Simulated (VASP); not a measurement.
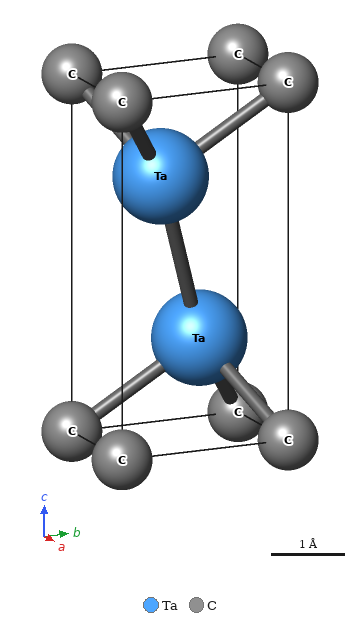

Figure 1. The input geometry (ball-and-stick view of the cell of the calculation, seen slightly off an axis). Near neighbours in the crystal (not all of them lie inside the picture): Ta has 3 C at 2.18 Å and 12 Ta at 3.04 to 3.11 Å; C has 6 Ta at 2.18 Å.

**Optical-spectrum calculation, with input and output: Ta2C (part 1 of 3)**

System: Ta2C (P-3m1, 3 atoms in the cell).
Method: Kohn-Sham DFT of a periodic cell, LDA, VASP PAW LDA potentials, recommended, no spin polarisation (VASP 6.6.1).

The structure derives from an entry of the Crystallography Open Database.

OSZICAR:
```
N       E                     dE             d eps       ncg     rms          rms(c)
DAV:   1     0.239261670220E+03    0.23926E+03   -0.11411E+04  6480   0.605E+02
DAV:   2    -0.288404115122E+02   -0.26810E+03   -0.25031E+03  7117   0.225E+02
DAV:   3    -0.418038130795E+02   -0.12963E+02   -0.12778E+02  7583   0.469E+01
DAV:   4    -0.418570157334E+02   -0.53203E-01   -0.53180E-01  7362   0.299E+00
DAV:   5    -0.418571276903E+02   -0.11196E-03   -0.11196E-03  7166   0.146E-01    0.276E+01
RMM:   6    -0.380261064957E+02    0.38310E+01   -0.94228E-01  7591   0.317E+00    0.113E+01
RMM:   7    -0.377310584443E+02    0.29505E+00   -0.54148E-02  7496   0.847E-01    0.587E+00
RMM:   8    -0.376649301567E+02    0.66128E-01   -0.27804E-02  7963   0.613E-01    0.387E-01
RMM:   9    -0.376627473108E+02    0.21828E-02   -0.22554E-03  8452   0.189E-01    0.165E-01
RMM:  10    -0.376624841783E+02    0.26313E-03   -0.25267E-04  8368   0.743E-02    0.682E-02
RMM:  11    -0.376624817395E+02    0.24388E-05   -0.14953E-05  8223   0.193E-02    0.179E-02
RMM:  12    -0.376624813046E+02    0.43491E-06   -0.12886E-06  7680   0.535E-03
   1 F= -.37662481E+02 E0= -.37659019E+02  d E =-.692403E-02
 imaginary and real dielectric function
```

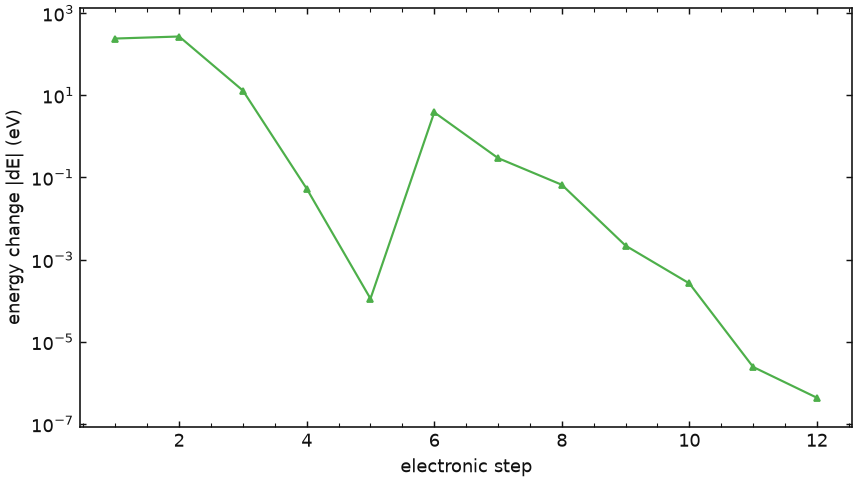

Figure 2. Convergence of the self-consistent field: energy change |dE| against the electronic step. It takes 12 electronic steps. The density is held fixed in the first few steps, and dE rises again when its update begins.

Parts of OUTCAR:
```
PREC = Medium
   ENCUT = 520
   EDIFF = 1E-6
   ISMEAR = -1
   LREAL = F
   LASPH = T
   NELM = 100
   ISIF = 2
   GGA = CA
   NELMIN = 8

 ion  position               nearest neighbor table
   1  0.667  0.333  0.748-   3 2.18   3 2.18   3 2.18   2 3.04   2 3.04   2 3.04   2 3.07   2 3.07
                             2 3.07
   2  0.333  0.667  0.252-   3 2.18   3 2.18   3 2.18   1 3.04   1 3.04   1 3.04   1 3.07   1 3.07
                             1 3.07
   3  0.000  0.000  0.000-   1 2.18   2 2.18   1 2.18   2 2.18   1 2.18   2 2.18

  LATTYP: Found a hexagonal cell.
 ALAT       =     3.1059000000
 C/A-ratio  =     1.5925818603

  Lattice vectors:

 A1 = (   3.1059000000,   0.0000000000,   0.0000000000)
 A2 = (  -1.5529500000,   2.6897883016,   0.0000000000)
 A3 = (   0.0000000000,   0.0000000000,   4.9464000000)

Analysis of symmetry for initial positions (statically):
=====================================================================
 Subroutine PRICEL returns:
 Original cell was already a primitive cell.

 Routine SETGRP: Setting up the symmetry group for a
 hexagonal supercell.

 Subroutine GETGRP returns: Found 12 space group operations
 (whereof 12 operations were pure point group operations)
 out of a pool of 24 trial point group operations.

The static configuration has the point symmetry D_3d.

Analysis of symmetry for dynamics (positions and initial velocities):
=====================================================================
 Subroutine PRICEL returns:
 Original cell was already a primitive cell.

 Routine SETGRP: Setting up the symmetry group for a
 hexagonal supercell.

 Subroutine GETGRP returns: Found 12 space group operations
 (whereof 12 operations were pure point group operations)
 out of a pool of 24 trial point group operations.

The dynamic configuration has the point symmetry D_3d.

 Subroutine INISYM returns: Found 12 space group operations
 (whereof 12 operations are pure point group operations),
 and found     1 'primitive' translations

----------------------------------------------------------------------------------------

                                     Primitive cell

  volume of cell :      41.3233

  direct lattice vectors                    reciprocal lattice vectors
     3.105900000  0.000000000  0.000000000     0.321967868  0.185888235  0.000000000
    -1.552950000  2.689788302  0.000000000     0.000000000  0.371776470  0.000000000
     0.000000000  0.000000000  4.946400000     0.000000000  0.000000000  0.202167233

  length of vectors
     3.105900000  3.105900000  4.946400000     0.371776470  0.371776470  0.202167233

  position of ions in fractional coordinates (direct lattice)
     0.666666667  0.333333333  0.747990000
     0.333333333  0.666666667  0.252010000
     0.000000000  0.000000000  0.000000000

  ion indices of the primitive-cell ions
   primitive index   ion index
                 1           1
                 2           2
                 3           3

----------------------------------------------------------------------------------------

 KPOINTS: regular mesh

Automatic generation of k-mesh.
 Grid dimensions read from file:
 generate k-points for:   10   10    6

 Generating k-lattice:

  Cartesian coordinates                     Fractional coordinates (reciprocal lattice)
     0.032196787  0.018588824  0.000000000     0.100000000  0.000000000  0.000000000
     0.000000000  0.037177647  0.000000000     0.000000000  0.100000000  0.000000000
     0.000000000  0.000000000  0.033694539     0.000000000  0.000000000  0.166666667

  Length of vectors
     0.037177647  0.037177647  0.033694539

  Shift w.r.t. Gamma in fractional coordinates (k-lattice)
     0.000000000  0.000000000  0.000000000

 Subroutine IBZKPT returns following result:
 ===========================================

 Found     72 irreducible k-points:

 Following reciprocal coordinates:
            Coordinates               Weight
  0.000000  0.000000  0.000000      1.000000
  0.100000 -0.000000  0.000000      6.000000
  0.200000 -0.000000  0.000000      6.000000
  0.300000  0.000000  0.000000      6.000000
  0.400000 -0.000000  0.000000      6.000000
  0.500000 -0.000000  0.000000      3.000000
  0.100000  0.100000  0.000000      6.000000
  0.200000  0.100000  0.000000     12.000000
  0.300000  0.100000  0.000000     12.000000
  0.400000  0.100000  0.000000     12.000000
  0.200000  0.200000  0.000000      6.000000
  0.300000  0.200000  0.000000     12.000000
  0.400000  0.200000  0.000000      6.000000
  0.300000  0.300000  0.000000      6.000000
  0.000000  0.000000  0.166667      2.000000
  0.100000 -0.000000  0.166667      6.000000
  0.000000  0.100000  0.166667      6.000000
  0.200000 -0.000000  0.166667      6.000000
  0.000000  0.200000  0.166667      6.000000
  0.300000  0.000000  0.166667      6.000000
  0.000000  0.300000  0.166667      6.000000
  0.400000 -0.000000  0.166667      6.000000
  0.000000  0.400000  0.166667      6.000000
  0.500000 -0.000000  0.166667      6.000000
 [... further k-points ...]
   k-points           NKPTS =     72   k-points in BZ     NKDIM =     72   number of bands    NBANDS=     45
   number of dos      NEDOS =   2000   number of ions     NIONS =      3
   total plane-waves  NPLWV =   9072
   dimension x,y,z NGX =    18 NGY =   18 NGZ =   28
   dimension x,y,z NGXF=    28 NGYF=   28 NGZF=   40
   ions per type =               2   1
   NGX,Y,Z   is equivalent  to a cutoff of   9.63,  9.63,  9.41 a.u.
   NGXF,Y,Z  is equivalent  to a cutoff of  14.99, 14.99, 13.44 a.u.
 SYSTEM =  unknown system
   PREC   = medium    normal or accurate (medium, high low for compatibility)
   ISTART =      0    job   : 0-new  1-cont  2-samecut
   ICHARG =      2    charge: 1-file 2-atom 10-const
   ISPIN  =      1    spin polarized calculation?
   LNONCOLLINEAR =      F non collinear calculations
   LSORBIT =      F    spin-orbit coupling
   LASPH  =      T    aspherical Exc in radial PAW
   ENCUT  =  520.0 eV  38.22 Ry    6.18 a.u.   5.77  5.77  9.20*2*pi/ulx,y,z
   NELM   =    100;   NELMIN=  8; NELMDL= -5     # of ELM steps
   EDIFF  = 0.1E-05   stopping-criterion for ELM
   LREAL  =      F    real-space projection
   EDIFFG = 0.1E-04   stopping-criterion for IOM
   NSW    =      0    number of steps for IOM
   IBRION =     -1    ionic relax: 0-MD 1-quasi-New 2-CG
   NFREE  =      0    steps in history (QN), initial steepest desc. (CG)
   ISIF   =      2    stress and relaxation
   ISYM   =      2    0-nonsym 1-usesym 2-fastsym
   POTIM  = 0.5000    time-step for ionic-motion
   TEBEG  =    0.0;   TEEND  =   0.0 temperature during run
   PSTRESS=    0.0 pullay stress
   NELECT =      26.0000    total number of electrons
   NUPDOWN=      -1.0000    fix difference up-down
   EMIN   =  10.00;   EMAX   =-10.00  energy-range for DOS
   EFERMI =   0.00;   METHOD = LEGACY
   ISMEAR =    -1;   SIGMA  =   0.05  broadening in eV -4-tet -1-fermi 0-gaus
   EFERMI_NEDOS =   21; number of points for ismear=-14 and -15
   IALGO  =     68    algorithm
   IMIX   =      4    mixing-type and parameters
     AMIX     =   0.40;   BMIX     =  1.00
     AMIX_MAG =   1.60;   BMIX_MAG =  1.00
  volume/ion in A,a.u.               =      13.77        92.95
  Fermi-wavevector in a.u.,A,eV,Ry     =   1.402817  2.650940 26.774843  1.967895
  Thomas-Fermi vector in A             =   2.525541
   LORBIT       =      0    0 simple, 1 ext, 2 COOP (PROOUT), +10 PAW based schemes
   GGA     = CA    functional components
   LHFCALC =     F    Hartree Fock is set to
   AEXX    =    0.0000 exact exchange contribution
   IVDW    =     0    specifies the selected vdW correction
   LEPSILON=     F    determine dielectric tensor
   LRPA    =     F    only Hartree local field effects (RPA)
 non-spin polarized calculation
 RMM-DIIS sequential band-by-band and
  energy-cutoff  :      520.00
  volume of cell :       41.32
 maximum number of plane-waves:      1132
   NGX = 11   NGY = 11   NGZ = 19

 number of electron      25.9999982 magnetization

 Free energy of the ion-electron system (eV)
  ---------------------------------------------------
  ext. energy  EPLUGINS =         0.00000000
  ---------------------------------------------------
  free energy    TOTEN  =       -37.66248130 eV

  energy without entropy =      -37.65555728  energy(sigma->0) =      -37.65901929

 E-fermi :   6.4516     XC(G=0): -12.9400     alpha+bet :-14.0256

 val. band max:        6.4236583264   @ k =   0.1000  -0.0000   0.1667
 cond. band min:       6.4931749918   @ k =  -0.1000   0.3000   0.3333
 fundamental gap:      0.0695166654
 Fermi energy:         6.4515735182

 k-point     1 :       0.0000    0.0000    0.0000
  band No.  band energies     occupation
      1     -28.2176      2.00000
      2     -27.5256      2.00000
      3     -27.5256      2.00000
      4     -27.4128      2.00000
      5     -27.4128      2.00000
      6     -27.3316      2.00000
      7      -6.3633      2.00000
      8      -0.3435      2.00000
      9       2.8579      2.00000
     10       2.8579      2.00000
     11       3.5724      2.00000
     12       6.4059      1.42719
     13       6.9233      0.00016
     14       6.9233      0.00016
     15       7.5433      0.00000
     16       7.5433      0.00000
     17       8.7858      0.00000
     18       8.7858      0.00000
     19       9.3445      0.00000
     20      14.0397      0.00000
     21      15.0607      0.00000
     22      15.0607      0.00000
     23      17.0664      0.00000
     24      19.3743      0.00000
     25      19.3783      0.00000

 k-point     2 :       0.1000   -0.0000    0.0000
  band No.  band energies     occupation
      1     -28.1905      2.00000
      2     -27.5854      2.00000
      3     -27.5465      2.00000
      4     -27.4713      2.00000
      5     -27.4187      2.00000
      6     -27.3421      2.00000
      7      -6.1708      2.00000
      8      -0.0624      2.00000
      9       2.0544      2.00000
     10       2.8903      2.00000
     11       3.9931      2.00000
     12       6.1394      1.99612
     13       6.5861      0.12706
     14       7.1341      0.00000
     15       7.1927      0.00000
     16       7.2651      0.00000
     17       9.1550      0.00000
     18       9.3510      0.00000
     19      10.3160      0.00000
     20      14.1412      0.00000
     21      14.9335      0.00000
     22      15.3668      0.00000
     23      17.0059      0.00000
     24      19.3741      0.00000
     25      19.3789      0.00000

 k-point     3 :       0.2000   -0.0000    0.0000
  band No.  band energies     occupation
      1     -28.1149      2.00000
      2     -27.7408      2.00000
      3     -27.6190      2.00000
      4     -27.5976      2.00000
      5     -27.4374      2.00000
      6     -27.3747      2.00000
      7      -5.6776      2.00000
      8       0.6003      2.00000
      9       1.1043      2.00000
     10       2.8830      2.00000
     11       4.0576      2.00000
     12       5.0604      2.00000
     13       6.0693      1.99904
     14       7.2227      0.00000
     15       7.6685      0.00000
     16       8.0117      0.00000
     17       9.7945      0.00000
     18      10.2296      0.00000
     19      11.8715      0.00000
     20      13.7155      0.00000
     21      14.5309      0.00000
     22      16.1652      0.00000
     23      17.3667      0.00000
     24      19.3727      0.00000
     25      19.3793      0.00000

 k-point     4 :       0.3000    0.0000    0.0000
  band No.  band energies     occupation
      1     -28.0118      2.00000
      2     -27.9262      2.00000
      3     -27.7919      2.00000
      4     -27.6565      2.00000
      5     -27.4640      2.00000
      6     -27.4299      2.00000
      7      -5.1096      2.00000
      8       0.2143      2.00000
      9       1.5775      2.00000
     10       2.7306      2.00000
     11       3.5378      2.00000
     12       4.6313      2.00000
     13       5.7563      2.00000
     14       7.8853      0.00000
     15       8.6243      0.00000
     16       9.2139      0.00000
     17      10.2855      0.00000
     18      10.9051      0.00000
     19      12.9710      0.00000
     20      13.5131      0.00000
     21      13.7862      0.00000
     22      15.5393      0.00000
     23      18.6532      0.00000
     24      19.3611      0.00000
     25      19.3779      0.00000

 k-point     5 :       0.4000   -0.0000    0.0000
  band No.  band energies     occupation
      1     -28.0876      2.00000
      2     -27.9348      2.00000
      3     -27.8809      2.00000
      4     -27.7019      2.00000
      5     -27.4994      2.00000
      6     -27.4872      2.00000
      7      -4.7145      2.00000
      8      -0.1467      2.00000
      9       2.0361      2.00000
     10       2.5437      2.00000
     11       2.9780      2.00000
     12       4.6640      2.00000
     13       6.0018      1.99975
     14       9.0321      0.00000
     15       9.4734      0.00000
     16      10.4812      0.00000
     17      10.7254      0.00000
     18      11.2767      0.00000
     19      12.6861      0.00000
     20      12.7074      0.00000
     21      14.4062      0.00000
     22      14.6151      0.00000
     23      17.6709      0.00000
     24      19.3451      0.00000
     25      19.3750      0.00000

 [... the levels of 18 k-points are left out ...]

 k-point    24 :       0.5000   -0.0000    0.1667
  band No.  band energies     occupation
      1     -28.1722      2.00000
      2     -28.0235      2.00000
      3     -27.7688      2.00000
      4     -27.7044      2.00000
      5     -27.5258      2.00000
      6     -27.5114      2.00000
      7      -4.6189      2.00000
      8      -0.2367      2.00000
      9       2.0536      2.00000
     10       2.5614      2.00000
     11       3.0174      2.00000
     12       4.8503      2.00000
     13       6.1110      1.99780
     14       9.2907      0.00000
     15       9.3220      0.00000
     16      10.6358      0.00000
     17      11.3929      0.00000
     18      11.4025      0.00000
     19      12.0112      0.00000
     20      13.0248      0.00000
     21      14.2971      0.00000
     22      15.2204      0.00000
     23      16.5754      0.00000
     24      19.3449      0.00000
     25      19.3781      0.00000

 [... further k-points ...]

 [bands above 25 left out]

------------------------ aborting loop because EDIFF is reached ----------------------------------------

  FORCE on cell =-STRESS in cart. coord.  units (eV):
  Direction    XX          YY          ZZ          XY          YZ          ZX
  --------------------------------------------------------------------------------------
  -------------------------------------------------------------------------------------
  Total       -1.7126364     -1.7126364     -1.9841599     -0.0000000      0.0000000     -0.0000000
  in kB      -66.4019664    -66.4019664    -76.9294184     -0.0000000      0.0000000     -0.0000000
  external PRESSURE =     -69.9111171 kB  Pullay stress =       0.0000000 kB

 VOLUME and BASIS-vectors are now :
 -----------------------------------------------------------------------------
  energy-cutoff  :      520.00
  volume of cell :       41.32
      direct lattice vectors                 reciprocal lattice vectors
     3.105900000  0.000000000  0.000000000     0.321967868  0.185888235  0.000000000
    -1.552950000  2.689788302  0.000000000     0.000000000  0.371776470  0.000000000
     0.000000000  0.000000000  4.946400000     0.000000000  0.000000000  0.202167233

 POSITION                                       TOTAL-FORCE (eV/Angst)
```
